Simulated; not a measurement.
# Zr₈AgS₁₆ (slab): what the fields show

```xyz
25
Lattice="7.2700 0.0000 0.0000 -3.6350 6.2960 0.0000 0.0000 0.0000 27.6442" Properties=species:S:1:pos:R:3 pbc="T T T"
S     1.8175    1.0494    8.5000
S     0.0000    4.1974    8.5000
S     5.4525    1.0494    8.5000
S     3.6350    4.1974    8.5000
Zr    0.0000    0.0000    9.9607
Zr   -1.8175    3.1480    9.9607
Zr    3.6350    0.0000    9.9607
Zr    1.8175    3.1480    9.9607
S     0.0000    2.0987   11.4215
S    -1.8175    5.2467   11.4215
S     3.6351    2.0987   11.4215
S     1.8175    5.2467   11.4215
S     1.8199    1.0480   14.2638
S     0.0000    4.2002   14.2638
S     5.4501    1.0480   14.2638
S     3.6350    4.1974   14.2072
Zr    3.6350    6.2661   15.6930
Zr    5.4266    3.1630   15.6930
Zr    3.6350    0.0000   15.7185
Zr    1.8435    3.1630   15.6930
S     0.0000    2.0987   17.1781
S    -1.8273    5.2411   17.1985
S     3.6350    2.1100   17.1985
S     1.8273    5.2411   17.1985
Ag    0.0000    2.0987   19.5580
```

Spin-polarised.

Theory: DFT PBE+D3(BJ), scalar-relativistic, plane waves, PAW.

Core electrons are frozen (PAW), and the valence fields are smoothed inside the atomic spheres.

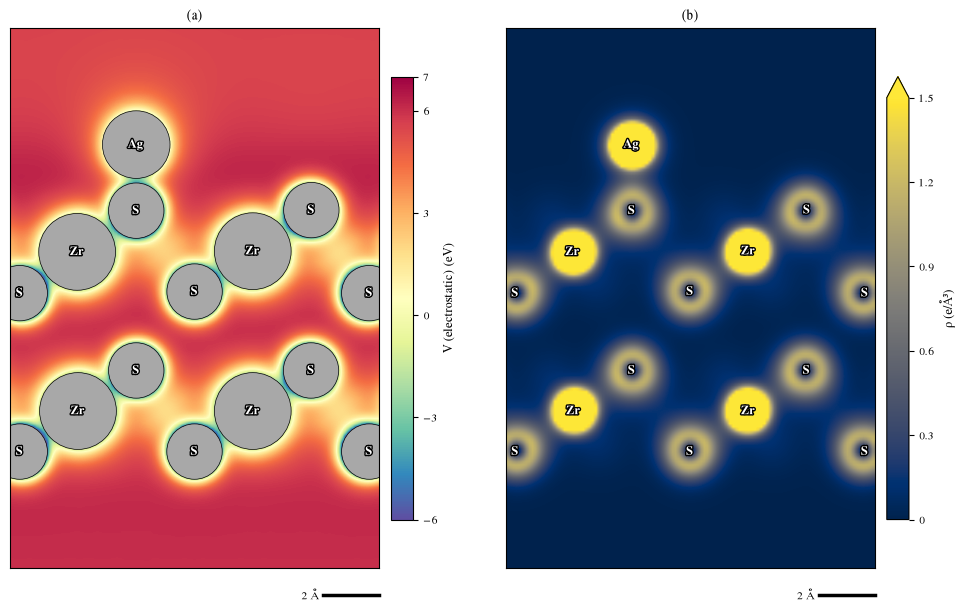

Figure 1. (a) electrostatic potential (local pseudopotential plus Hartree) felt by an electron; (b) valence electron density on the (110) plane of the calculation cell, a cut from vacuum to vacuum. Grey discs cover the atomic cores in the potential map.

Question: Interpret the plot.

Answer:
- Atoms in the plane: S, Zr and Ag.
- Ag–S (2.38 Å): ρ at the midpoint is about 0.54 e/Å³.
- Zr–S (2.56 Å): ρ is about 0.44 e/Å³ halfway.
- Zr–S (2.60 Å): ρ at the midpoint is about 0.4 e/Å³.
- The density dies away to nearly zero in the vacuum.

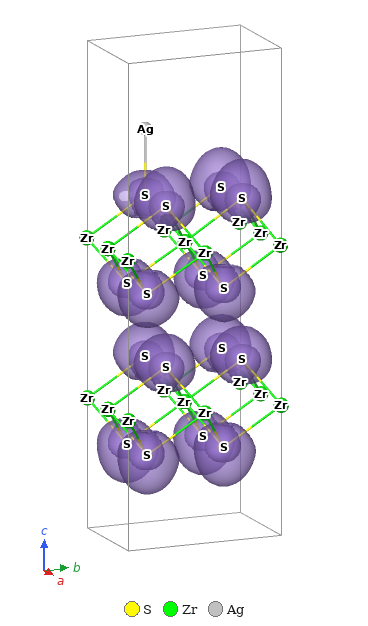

Figure 2. Isosurface of the electron localisation function at 0.8 (purple), seen slightly off an axis. Core shells and regions of very low density are left out. Sticks mark near contacts.

Question: Where are the electrons localised?

Answer: The surface consists of 16 regions wrapped around S (the valence shell of each), counted in one cell of 25 atoms. Counts are for one cell; the picture repeats the cell along the surface.


Ag–S (2.38 Å): the ELF peaks at about 0.85 in the valence shell of S, 0.8 Å from its nucleus, and is about 0.30 at the midpoint. Zr–S (2.55 Å): the ELF peaks at about 0.85 in the valence shell of S, 0.8 Å from its nucleus, and is about 0.40 at the midpoint.

Question: Does the calculation make it a metal, or give it a gap?

Answer: It has no gap at the Fermi level at this level of theory.

The PBE+D3(BJ) relaxation behind this (25 atoms in its input) took 4.8 min (wall time) on 4 threads of Intel Xeon 6975P-C (Granite Rapids), with a peak memory of 4.3 GiB. Launch command: `dft run input.yaml --threads 4 --pin off --max-ram 10240MiB --backend cpu --events-out ev --progress --plain --runs-dir out`. The host was shared, and the program was a development build.
